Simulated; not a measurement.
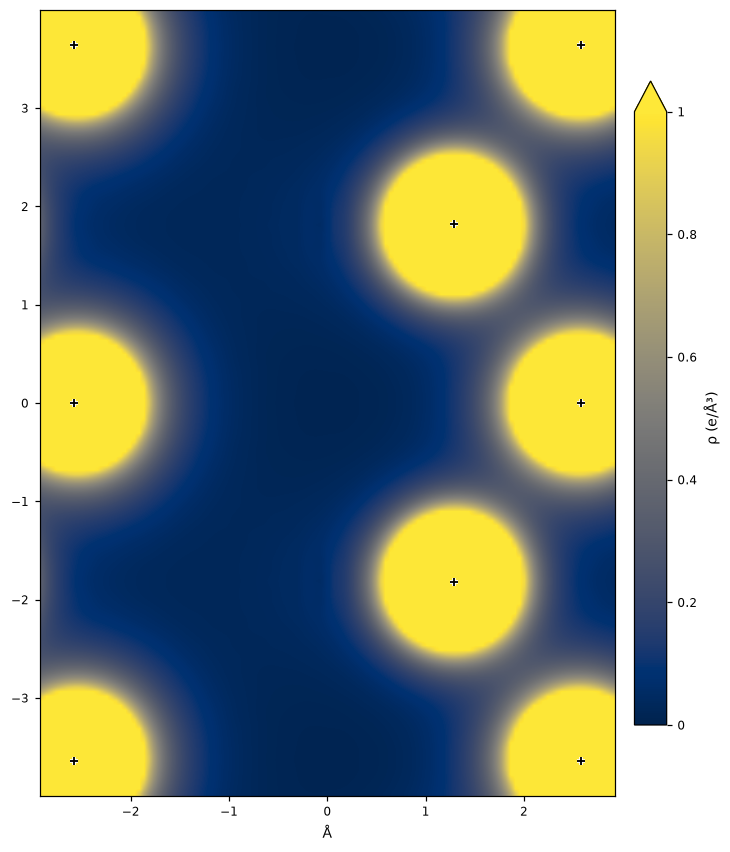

The valence electron density on a plane through atoms (crosses mark nuclei in the plane).

Theory: Kohn-Sham DFT of a periodic cell, PBE, built-in PAW.

Candidates:
A. GaF, a = 5.15 Å, b = 5.15 Å, c = 5.15 Å, α = 90.00°, β = 90.00°, γ = 90.00°. Space group F-43m; a generated structure, not necessarily the stable one; computed pressure about 14 GPa in this cell.
B. TiO2, a = 5.58 Å, b = 5.58 Å, c = 6.08 Å, α = 90.00°, β = 90.00°, γ = 120.00°. Space group P3₁21; a structure from a database of computed crystals, not necessarily the ambient phase.

Question: Which candidate gave the map?

Answer: Candidate A: GaF on the (101) plane of the conventional cell, which holds Ga and F. Ga–F (2.23 Å): the density is about 0.32 e/Å³ at the midpoint.

Timing: two timed runs behind this (PBE single point; inputs of 2 to 9 atoms) took 1.2 s of wall time each, on 2 to 4 threads of Arm Neoverse V2. The hosts were shared, so the times are rough. The program was a development build.
